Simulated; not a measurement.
## Two runs on Cr

System: Cr (1 atom in the cell).
Method of run 1: DFT LDA, scalar-relativistic, plane waves, PAW, no spin polarisation.

The structure derives from a Materials Project entry. Text and figures count atoms from 1; the logs count them from 0 in places.

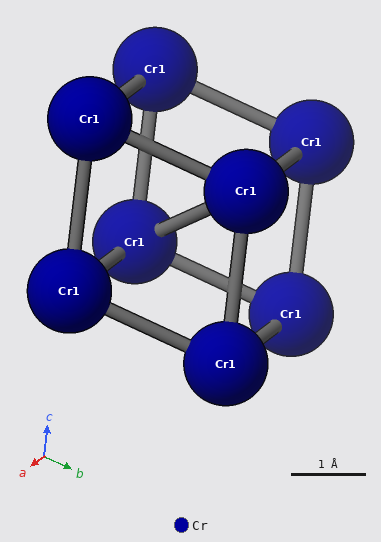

**Figure 1.** The structure (ball-and-stick view of the reduced cell, seen slightly off an axis; atoms are numbered from 1 in the order of the input). Near neighbours in the crystal (not all of them lie inside the picture): Cr has 8 Cr at 2.36 to 2.51 Å.

Input file, run 1:
```yaml
crystal:
  lattice:
    - [3.8197500102, 1.6e-09, 0.0001456134]
    - [-1.9098750037, 3.3080005457, -0.0001456134]
    - [-1.9098431257, 1.1026484427, 0.834986939]
  atoms:
    - { symbol: Cr, position: [0.0, 0.0, 0.0] }
basis:
  ecutwfc: 420
kpoints:
  mp_grid: { grid: [9, 9, 40] }
hamiltonian:
  xc: lda
scf:
  occupations: { method: gaussian, width: 0.1 }
output:
  forces: true
  stress: true
  eigenvalues: true
```

Command:
```bash
dft run input.yaml --threads 4 --pin off --max-ram 8192MiB --backend cpu --events-out ev --progress --plain --runs-dir out
```

Hardware: 4 threads of AMD EPYC (Zen 3), 189 GiB of memory available, shared host.

Output, shortened to warnings, some set-up lines, iterations and results (run 1):
```
Basis set: ecut = 420 eV, 207 PW (Γ), FFT grids on a1+a3, a2−a3, a3
Symmetry: 4 space group operations
k-points: 905 of 3240
Initial density: superposition of atomic densities (neutral atoms: chi_scale 0, normalization atom), corrected by the library's trained network
[...]
SCF iter   1: F=—  HF=-3323.040437 eV  |F-HF|=—  |Δ(HF+E_count)|=         —  Δρ=1.17e-2  dr2=5.03e-3  ethr=1.77e-3  ⟨swp⟩=3.9  Hψ=49204  notcnv=0
SCF iter   2: F=—  HF=-3323.039464 eV  |F-HF|=—  |Δ(HF+E_count)|=   9.74e-4  Δρ=4.97e-3  dr2=1.30e-3  ethr=3.59e-5  ⟨swp⟩=3.0  Hψ=26796  notcnv=0  defer=22
SCF iter   3: F=—  HF=-3323.039150 eV  |F-HF|=—  |Δ(HF+E_count)|=   3.13e-4  Δρ=2.74e-3  dr2=1.97e-4  ethr=9.27e-6  ⟨swp⟩=3.0  Hψ=16503  notcnv=0  defer=22
SCF iter   4: F=—  HF=-3323.039129 eV  |F-HF|=—  |Δ(HF+E_count)|=   2.09e-5  Δρ=1.09e-3  dr2=3.34e-5  ethr=1.41e-6  ⟨swp⟩=1.0  Hψ=9906  notcnv=0  defer=22
SCF iter   5: F=—  HF=-3323.039126 eV  |F-HF|=—  |Δ(HF+E_count)|=   3.19e-6  Δρ=2.16e-4  dr2=1.44e-6  ethr=2.38e-7  ⟨swp⟩=2.0  Hψ=12075  notcnv=0  defer=22
SCF iter   6: F=-3323.039126 eV  HF=-3323.039126 eV  |F-HF|=5.41e-9  |Δ(HF+E_count)|=   1.46e-7  Δρ=2.06e-5  dr2=1.33e-8  ethr=7.14e-10  ⟨swp⟩=2.5  Hψ=36300  notcnv=0
SCF 1 converged in 6 iterations: F = -3323.039126 eV  dr2 = 1.33e-8
SCF converged after 6 iterations
Free energy (F): -3323.039126 eV
Harris-Foulkes:  -3323.039126 eV  (|F-HF|=5.41e-9)
Internal energy: -3323.036372 eV  (E = F + TS)
E sigma→0 (E₀):  -3323.037749 eV
Entropy (-TS):   -0.002754 eV (-2.754 meV/atom)
Fermi energy:    21.249423 eV
--- Per-component energies (eV) ---
  E_band       = -117.871890
  E_kinetic    = 346.613010
  E_local      = -1102.673107  (includes V_loc(G=0)·N_el)
  E_nonlocal   = 84.089713
  E_hartree    = 487.711738
  E_xc         = -140.266204
  E_vxc        = -179.965217  (∫ρ·V_xc dr)
  E_paw        = -1141.590741  (= ΣΔE_a)
  E_vpaw       = -241.363961  (= ΣTr[D̂ρ^β])
  E_aug_tail   = 0.000353  (compensation charges beyond the density's cutoff)
  E_ewald      = -1857.286258
  E_core_change = 0.365125  (= ΣΔE_core)
  E_smearing   = -0.002754  (= −TS)
  E_closure    = -0.000000  (closes the sum)
  Σ components = -3323.039126   (vs F -3323.039126, Δ=0.00e0)
--- Forces (eV/Å), atoms counted from 1 ---
  atom   1  Cr     0.00000000     0.00000000     0.00000000
  max |Σ_I F_I| component: 0.00e0 eV/Å
--- Stress (GPa, compression-positive) ---
       13.980406      -0.142144       0.001047
       -0.142144      13.816272      -0.000604
        0.001047      -0.000605      -0.006066
  P = ⅓ Tr σ = 9.2635 GPa (92.635 kbar)
```

The input of run 2 differs as follows (lines with − go, lines with + come):
```diff
+  dispersion: d4
+  mixing: { algorithm: broyden, beta: 0.3 }
+  convergence: { dr2_threshold: 1.0e-05 }
```

Predict how the results change.

The total energies belong to different models, so their difference says nothing on which is more stable or more accurate. The pressure goes from 9.26 to 2.39 GPa. The dispersion correction adds attraction between all atoms, which pulls the cell inwards and lowers the pressure. The SCF takes 4 iterations against 6.

Output, shortened to warnings, some set-up lines, iterations and results (run 2):
```
Warning: the engine holds no damping parameters fitted to this dispersion correction and functional, so the run takes those fitted to pbe (hamiltonian.dispersion, under Limitations)
Warning: scf.convergence.dr2_threshold = 1e-5 eV is looser than this run's default, which is 1e-7 eV or tighter. The error in the forces grows as the threshold's square root, so leave the key out unless less accurate forces are enough
Warning: output.stress: scf.convergence.dr2_threshold = 1e-5 eV is looser than the 1e-10 eV advised for a printed stress (1e-10 eV for each atom of the cell: 1). What an SCF threshold leaves in a stress goes as its square root, and in the free energy as the threshold itself, and one threshold admits the most on a small cell: of the crystals measured, under no hybrid functional and no lock of the …
Basis set: ecut = 420 eV, 207 PW (Γ), FFT grids on a1+a3, a2−a3, a3
Symmetry: 4 space group operations
k-points: 905 of 3240
Initial density: superposition of atomic densities (neutral atoms: chi_scale 0, normalization atom), corrected by the library's trained network
[...]
SCF iter   1: F=—  HF=-3323.528669 eV  |F-HF|=—  |Δ(HF+E_count)|=         —  Δρ=1.17e-2  dr2=5.03e-3  ethr=1.77e-3  ⟨swp⟩=3.9  Hψ=49204  notcnv=0
SCF iter   2: F=—  HF=-3323.527438 eV  |F-HF|=—  |Δ(HF+E_count)|=   1.23e-3  Δρ=5.95e-3  dr2=8.27e-4  ethr=3.59e-5  ⟨swp⟩=1.3  Hψ=17524  notcnv=0  κ⁻¹=1.0e0(r=1)
SCF iter   3: F=—  HF=-3323.527375 eV  |F-HF|=—  |Δ(HF+E_count)|=   6.28e-5  Δρ=3.63e-3  dr2=3.01e-4  ethr=5.91e-6  ⟨swp⟩=1.0  Hψ=9906  notcnv=0  κ⁻¹=3.0e-2(r=2)
SCF iter   4: F=-3323.527357 eV  HF=-3323.527358 eV  |F-HF|=1.11e-6  |Δ(HF+E_count)|=   1.69e-5  Δρ=2.77e-4  dr2=2.99e-6  ethr=7.14e-8  ⟨swp⟩=4.1  Hψ=49111  notcnv=0
SCF 1 converged in 4 iterations: F = -3323.527357 eV  dr2 = 2.99e-6
SCF converged after 4 iterations
Stability not checked: this state was not tested for a lower state beside it, because the mixer in use, unlike msr1, does not test its closes by its own steps (another_mixer; see scf.mixing.algorithm and scf.lower_state_search)
Free energy (F): -3323.527357 eV
Harris-Foulkes:  -3323.527358 eV  (|F-HF|=1.11e-6)
Internal energy: -3323.524604 eV  (E = F + TS)
E sigma→0 (E₀):  -3323.525980 eV
Entropy (-TS):   -0.002754 eV (-2.754 meV/atom)
Fermi energy:    21.249105 eV
--- Per-component energies (eV) ---
  E_band       = -117.875931
  E_kinetic    = 346.612531
  E_local      = -1102.676640  (includes V_loc(G=0)·N_el)
  E_nonlocal   = 84.090939
  E_hartree    = 487.714729
  E_xc         = -140.265760
  E_vxc        = -179.964632  (∫ρ·V_xc dr)
  E_paw        = -1141.591389  (= ΣΔE_a)
  E_vpaw       = -241.392669  (= ΣTr[D̂ρ^β])
  E_aug_tail   = 0.000353  (compensation charges beyond the density's cutoff)
  E_ewald      = -1857.286258
  E_disp       = -0.488232  (pairwise vdW)
  E_core_change = 0.365125  (= ΣΔE_core)
  E_smearing   = -0.002754  (= −TS)
  E_closure    = -0.000000  (closes the sum)
  Σ components = -3323.527357   (vs F -3323.527357, Δ=0.00e0)
--- Forces (eV/Å), atoms counted from 1 ---
  atom   1  Cr     0.00000000     0.00000000     0.00000000
  max |Σ_I F_I| component: 0.00e0 eV/Å
--- Stress (GPa, compression-positive) ---
        7.125931      -0.141711       0.001054
       -0.141711       6.962297      -0.000608
        0.001050      -0.000606      -6.908968
  P = ⅓ Tr σ = 2.3931 GPa (23.931 kbar)
```

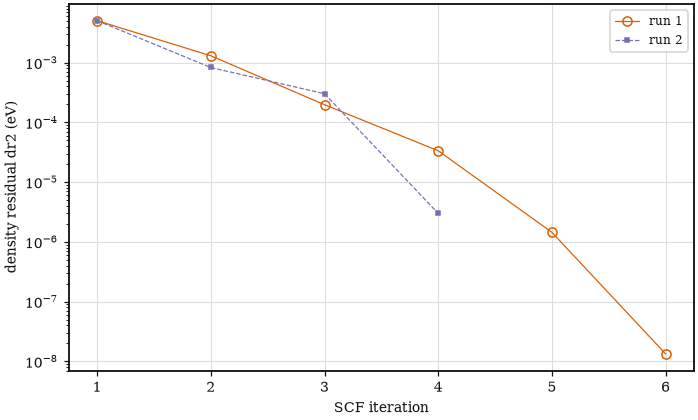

**Figure 2.** Convergence of the two runs: density residual dr2 against the SCF iteration. Run 1 takes 6 iterations in all, and run 2 takes 4.

The two runs side by side:

| quantity | run 1 | run 2 |
| --- | --- | --- |
| outcome | converged | converged |
| free energy per atom (eV) | −3323.0391 | −3323.5274 |
| energy per atom, smearing taken to zero (eV) | −3323.0377 | −3323.5260 |
| gap on the mesh (eV) | 0.00 | 0.00 |
| pressure (GPa) | 9.26 | 2.39 |
| largest force (eV/Å) | 0.000 | 0.000 |
| SCF iterations | 6 | 4 |
| irreducible k-points | 905 | 905 |
| plane waves at Γ | 207 | 207 |
| wall time (shared host) | 9 s | 8.6 s |

For both runs: The run has no spin polarisation, so a magnetic state may lie lower. For run 2: These settings are looser than, or depart from, a standard set-up, so the numbers are not reference values for this system. Warnings: the SCF threshold is loose for the printed forces; the SCF threshold is looser than advised for the printed stress; the dispersion correction has no parameters fitted for this combination and takes those fitted for PBE.
